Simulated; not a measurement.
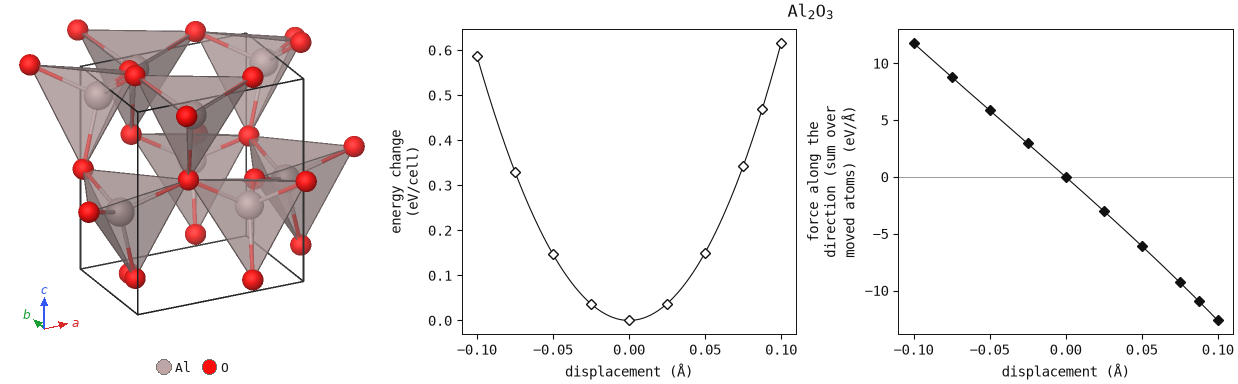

Figure. Energy change and force along the direction (sum over moved atoms) against displacement for Al₂O₃, space group Cmc2_1 (No. 36). The cell is drawn beside the plot.

The energy rises on both sides of the starting structure, which is therefore the lowest of these points. The energy change is 0.5873 eV/cell at displacement −0.1000 Å and 0.6156 eV/cell at 0.1000 Å; the lowest computed point is at displacement 0.0000 Å (0.0000 eV/cell). The force along the direction (sum over moved atoms) falls from 11.8 eV/Å at displacement −0.1000 Å to −12.6 eV/Å at 0.1000 Å, and changes sign near 0.000 Å. The harmonic force constant k (E = k x²/2 near the start) is 119 eV/Å².

How it was computed, with an electronic-structure code: all atoms of one element of a crystal moved along a line, all else fixed, by plane-wave density functional theory with PAW datasets, free energies less that of the undisturbed cell; scalar-relativistic. Level: LDA, no spin polarisation.

| setting | value |
| --- | --- |
| wave cutoff | 420 eV |
| k mesh | 6×6×6 |
| occupations | Gaussian |
| smearing width | 0.05 eV |
| k shift | (0, 0, 0) (mesh steps) |
| start | relaxed |
| moved element | O |
| direction | (−0.9654, −0.1898, −0.179) (Cartesian unit vector) |

Starting cell:
```
CELL_PARAMETERS angstrom
4.81718 -2.73394 0.00000
4.81718 2.73394 0.00000
0.00000 0.00000 4.88929
ATOMIC_POSITIONS crystal
Al 0.99357 0.67106 0.93106
Al 0.32894 0.00643 0.93106
Al 0.67106 0.99357 0.43106
Al 0.00643 0.32894 0.43106
O 0.78068 0.21932 0.49232
O 0.89859 0.65931 0.58665
O 0.34069 0.10141 0.58665
O 0.65931 0.89859 0.08665
O 0.10141 0.34069 0.08665
O 0.21932 0.78068 0.99232
```

Time and hardware: 10 of the runs behind this (LDA single point; inputs of 10 atoms) took 29 to 59 s of wall time each (median 42 s), on 2 threads of Intel Xeon at 2.5 GHz (Skylake/Cascade Lake). Launch command: `dft run input.yaml --threads 2 --pin off --max-ram 5120MiB --backend cpu --events-out ev --progress --plain --runs-dir out`. The hosts were shared, so the times are rough. The program was a development build.
